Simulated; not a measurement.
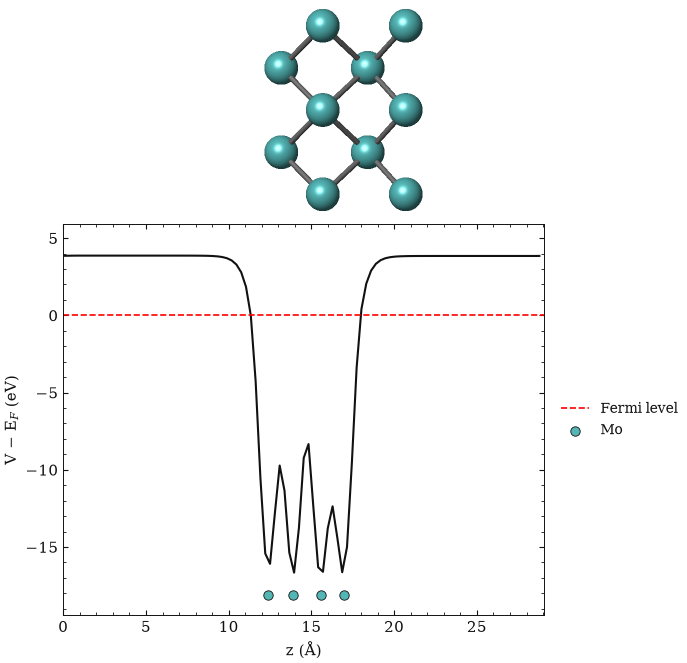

What does the plot show?

Plane-averaged electrostatic potential energy of an electron across the slab; circles at the bottom mark the heights of the atoms. The structure is drawn too. System: Mo (slab), 4 atoms in the cell. Level of theory: DFT PBE, scalar-relativistic, plane waves, PAW, no spin polarisation, 11×11×1 k mesh, 420 eV cutoff, Gaussian smearing of 0.1 eV.

The work function is 3.85 eV on the top face and 3.87 eV on the bottom face. The two vacuum levels nearly agree, so the slab has next to no dipole along its normal. The outermost atoms are 4.6 Å apart, which leaves 24.5 Å of vacuum in a cell 29.1 Å high.

The atoms aren't at rest in this cell (largest force 1.2 eV/Å), so the relaxed material can differ.

Time and hardware: the PBE single point behind this (4 atoms in its input) took 19 s (wall time) on 4 threads of Arm Neoverse V1, with a peak memory of 0.8 GiB. The host was shared with other jobs. The program was a development build.
